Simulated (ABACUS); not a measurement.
Electronic-structure run, with input and output: InAs (part 2 of 2)

The same run, continued: InAs (F-43m, 2 atoms in the cell); Kohn-Sham DFT of a periodic cell, BP86, PseudoDojo NC SR 0.5 PBE standard, no spin polarisation (ABACUS 3.10.1); cutoff 1142.88 eV, fermi-dirac of 0.05 eV. The structure derives from an entry of the Crystallography Open Database. It belongs to a series of runs on one base structure; here: bands on the converged density.

Geometry of the input (Å; fractional positions):
```
0.0000  3.0180  3.0180
3.0180  0.0000  3.0180
3.0180  3.0180  0.0000
In 0.0000  0.0000  0.0000
As 0.7500  0.7500  0.7500
```

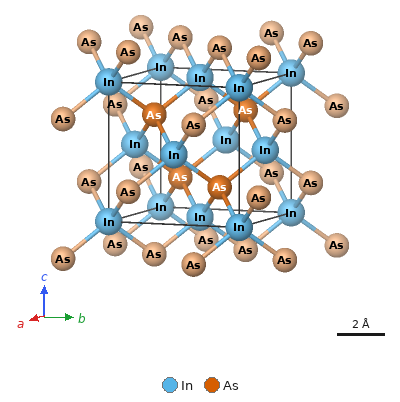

*The structure as given in the input (ball-and-stick view of the cell 4 times as large as that of the calculation, set on its symmetry axes, seen slightly off an axis; neighbours outside the cell are drawn fainter).*

The program's output, continued
```
 k(1/102) Iter steps (avg)=13 threshold=1e-07
 k(2/102) Iter steps (avg)=12 threshold=1e-07
 k(3/102) Iter steps (avg)=11 threshold=1e-07
 k(4/102) Iter steps (avg)=12 threshold=1e-07
 k(5/102) Iter steps (avg)=11 threshold=1e-07
 k(6/102) Iter steps (avg)=13 threshold=1e-07
 k(7/102) Iter steps (avg)=15 threshold=1e-07
 k(8/102) Iter steps (avg)=21 threshold=1e-07
 k(9/102) Iter steps (avg)=29 threshold=1e-07
 k(10/102) Iter steps (avg)=21 threshold=1e-07
 k(11/102) Iter steps (avg)=11 threshold=1e-07
 k(12/102) Iter steps (avg)=16 threshold=1e-07
 k(13/102) Iter steps (avg)=20 threshold=1e-07
 k(14/102) Iter steps (avg)=24 threshold=1e-07
 k(15/102) Iter steps (avg)=33 threshold=1e-07
 k(16/102) Iter steps (avg)=21 threshold=1e-07
 k(17/102) Iter steps (avg)=15 threshold=1e-07
 k(18/102) Iter steps (avg)=21 threshold=1e-07
 k(19/102) Iter steps (avg)=24 threshold=1e-07
 k(20/102) Iter steps (avg)=24 threshold=1e-07
 k(21/102) Iter steps (avg)=22 threshold=1e-07
 k(22/102) Iter steps (avg)=24 threshold=1e-07
 k(23/102) Iter steps (avg)=21 threshold=1e-07
 k(24/102) Iter steps (avg)=19 threshold=1e-07
 k(25/102) Iter steps (avg)=21 threshold=1e-07
 k(26/102) Iter steps (avg)=16 threshold=1e-07
[... levels at 26 k points of this process ...]

 Density error is 0.00000000000
                          Error Threshold = 1.00000000000e-07
----------------------------------------------------------
     Energy           Rydberg                 eV
----------------------------------------------------------
 E_KohnSham     -345.4835097883      -4700.5442981600
 E_KS(sigma->0) -345.4833154387      -4700.5416538978
 E_Harris       -345.4835097883      -4700.5442981600
 E_band         -22.5256003033       -306.4765149949
 E_one_elec     -176.2702287923      -2398.2794993394
 E_Hartree      104.6234723112       1423.4753679774
 E_xc           -88.0465341994       -1197.9345542636
 E_Ewald        -185.7898304086      -2527.8003240101
 E_entropy(-TS) -0.0003886992        -0.0052885242
 E_descf        0.0000000000         0.0000000000
 E_exx          0.0000000000         0.0000000000
 E_Fermi        0.5986679176         8.1452948892
----------------------------------------------------------

 charge density convergence is achieved
 final etot is -4700.5442982 eV
 EFERMI = 8.1452948892 eV

 STATE ENERGY(eV) AND OCCUPATIONS    NSPIN == 1
 1/26 kpoint (Cartesian) = 0.0000 0.0000 0.0000 (4909 pws)
       1       -26.8999      0.0196078
       2       -26.8999      0.0196078
       3       -26.8999      0.0196078
       4       -26.8910      0.0196078
       5       -26.8910      0.0196078
       6       -6.38772      0.0196078
       7       -6.38772      0.0196078
       8       -6.38772      0.0196078
       9       -6.26151      0.0196078
      10       -6.26151      0.0196078
      11       -3.83808      0.0196078
      12        7.83610      0.0195675
      13        8.08414      0.0151491
      14        8.08414      0.0151491
      15        8.08414      0.0151491
      16        11.9947    7.18793e-36
      17        11.9947    7.18793e-36
      18        11.9947    7.18793e-36
      19        15.6522    1.22492e-67
      20        17.8764    5.87708e-87
      21        17.8764    5.87708e-87
      22        18.6280        0.00000
      23        18.6280        0.00000
      24        18.6280        0.00000

 2/26 kpoint (Cartesian) = 0.0000 0.016567 0.0000 (4865 pws)
       1       -26.8999      0.0196078
       2       -26.8999      0.0196078
       3       -26.8999      0.0196078
       4       -26.8910      0.0196078
       5       -26.8910      0.0196078
       6       -6.39343      0.0196078
       7       -6.38578      0.0196078
       8       -6.38578      0.0196078
       9       -6.26220      0.0196078
      10       -6.26096      0.0196078
      11       -3.80297      0.0196078
      12        7.19687      0.0196078
      13        7.98281      0.0188758
      14        7.98281      0.0188758
      15        8.72348    1.86384e-07
      16        11.8560    1.15309e-34
      17        12.1336    4.47308e-37
      18        12.1336    4.47308e-37
      19        15.8690    1.60301e-69
      20        17.1863    5.79396e-81
      21        17.9047    3.33518e-87
      22        18.7076        0.00000
      23        18.7076        0.00000
      24        19.1640        0.00000

 3/26 kpoint (Cartesian) = 0.0000 0.033135 0.0000 (4817 pws)
       1       -26.9000      0.0196078
       2       -26.8999      0.0196078
       3       -26.8999      0.0196078
       4       -26.8910      0.0196078
       5       -26.8909      0.0196078
       6       -6.40945      0.0196078
       7       -6.38013      0.0196078
       8       -6.38013      0.0196078
       9       -6.26438      0.0196078
      10       -6.25937      0.0196078
      11       -3.69918      0.0196078
      12        6.45939      0.0196078
      13        7.71931      0.0196039
      14        7.71931      0.0196039
      15        9.44917    9.27076e-14
      16        11.5202    9.51361e-32
      17        12.5094    2.43539e-40
      18        12.5094    2.43539e-40
      19        16.1682    4.03602e-72
      20        16.5452    2.14727e-75
      21        17.9895    6.12538e-88
      22        18.9465        0.00000
      23        18.9465        0.00000
      24        19.6910        0.00000

 4/26 kpoint (Cartesian) = 0.0000 0.049702 0.0000 (4829 pws)
       1       -26.9000      0.0196078
       2       -26.8998      0.0196078
       3       -26.8998      0.0196078
       4       -26.8910      0.0196078
       5       -26.8909      0.0196078
       6       -6.43303      0.0196078
       7       -6.37127      0.0196078
       8       -6.37127      0.0196078
       9       -6.26810      0.0196078
      10       -6.25690      0.0196078
      11       -3.53116      0.0196078
      12        5.73457      0.0196078
      13        7.37156      0.0196078
      14        7.37156      0.0196078
      15        10.1074    1.77632e-19
      16        11.1171    3.01781e-28
      17        13.0437    5.56545e-45
      18        13.0437    5.56545e-45
      19        15.4479    7.28502e-66
      20        17.2948    6.61694e-82
      21        18.1297    3.70731e-89
      22        19.3439        0.00000
      23        19.3439        0.00000
      24        20.1175        0.00000

 5/26 kpoint (Cartesian) = 0.0000 0.066269 0.0000 (4829 pws)
       1       -26.9001      0.0196078
       2       -26.8997      0.0196078
       3       -26.8997      0.0196078
       4       -26.8910      0.0196078
       5       -26.8908      0.0196078
       6       -6.46076      0.0196078
       7       -6.35998      0.0196078
       8       -6.35998      0.0196078
       9       -6.27320      0.0196078
      10       -6.25378      0.0196078
      11       -3.30597      0.0196078
      12        5.02932      0.0196078
      13        7.00244      0.0196078
      14        7.00244      0.0196078
      15        10.5800    1.39540e-23
      16        10.7521    4.46760e-25
      17        13.6735    1.88459e-50
      18        13.6735    1.88459e-50
      19        14.9554    1.38357e-61
      20        18.2234        0.00000
      21        18.3235        0.00000
      22        19.8979        0.00000
      23        19.8979        0.00000
      24        20.5846        0.00000

 6/26 kpoint (Cartesian) = 0.0000 0.082836 0.0000 (4833 pws)
       1       -26.9001      0.0196078
       2       -26.8996      0.0196078
       3       -26.8996      0.0196078
       4       -26.8910      0.0196078
       5       -26.8907      0.0196078
       6       -6.48942      0.0196078
       7       -6.34732      0.0196078
       8       -6.34732      0.0196078
       9       -6.27922      0.0196078
      10       -6.25033      0.0196078
      11       -3.03361      0.0196078
      12        4.35093      0.0196078
      13        6.65136      0.0196078
      14        6.65136      0.0196078
      15        10.3599    1.14011e-21
      16        10.8572    5.45811e-26
      17        14.3595    2.07143e-56
      18        14.3595    2.07143e-56
      19        14.8666    8.16932e-61
      20        18.5672        0.00000
      21        19.1923        0.00000
      22        20.6036        0.00000
      23        20.6036        0.00000
      24        21.1701        0.00000

[... levels at 20 further k points ...]

 --------------------------------------------
 !FINAL_ETOT_IS -4700.544298159962 eV
 --------------------------------------------

 Output bands in file: OUT.InAs/BANDS_1.dat
```

Standard output
```
ABACUS v3.10.1

               Atomic-orbital Based Ab-initio Computation at UStc

 dft_functional readin is: GGA_X_B88+GGA_C_P86
 dft_functional in pseudopot file is: PBE
 Please make sure this is what you need
 dft_functional readin is: GGA_X_B88+GGA_C_P86
 dft_functional in pseudopot file is: PBE
 Please make sure this is what you need

%%%%%%%%%%%%%%%%%%%%%%%%%%%%%%%%%%%%%%%%%%%%%%%%%%%%%%%%%%%%%%%%%%%%%%%%%%%%%%%%%%%%%%%%%%%%%%%%%%%%%%%%%
 Warning: the number of valence electrons in pseudopotential > 3 for In: [Kr] 4d10 5s2 5p1
 Warning: the number of valence electrons in pseudopotential > 5 for As: [Ar] 3d10 4s2 4p3
 Pseudopotentials with additional electrons can yield (more) accurate outcomes, but may be less efficient.
 If you're confident that your chosen pseudopotential is appropriate, you can safely ignore this warning.
%%%%%%%%%%%%%%%%%%%%%%%%%%%%%%%%%%%%%%%%%%%%%%%%%%%%%%%%%%%%%%%%%%%%%%%%%%%%%%%%%%%%%%%%%%%%%%%%%%%%%%%%%

 UNIFORM GRID DIM        : 48 * 48 * 48
 UNIFORM GRID DIM(BIG)   : 48 * 48 * 48
func,idGGA_X_B88 106
func,idGGA_C_P86 132
 ---------------------------------------------------------
 ---------------------------------------------------------
 SPIN    KPOINTS         PROCESSORS  THREADS
 1       102             4           4
 ---------------------------------------------------------
 Use plane wave basis
 ---------------------------------------------------------
 ELEMENT NATOM       XC
 In      1
 As      1
 ---------------------------------------------------------
 Initial plane wave basis and FFT box
 ---------------------------------------------------------
 -------------------------------------------
 NONSELF-CONSISTENT :
 -------------------------------------------
 START CHARGE      : file
 ITER       ETOT/eV          EDIFF/eV         DRHO
 DA1     -4.70054430e+03   0.00000000e+00   0.0000e+00
```

Summary

```tsv
quantity	value
outcome	converged
space group (tolerance 0.01 Å)	F-43m (216)
electrons treated	28
Fermi energy of the self-consistent step	8.120 eV
```

Hardware used: 4 MPI ranks of Intel Xeon 6975P-C (Granite Rapids). The host was shared with other jobs.
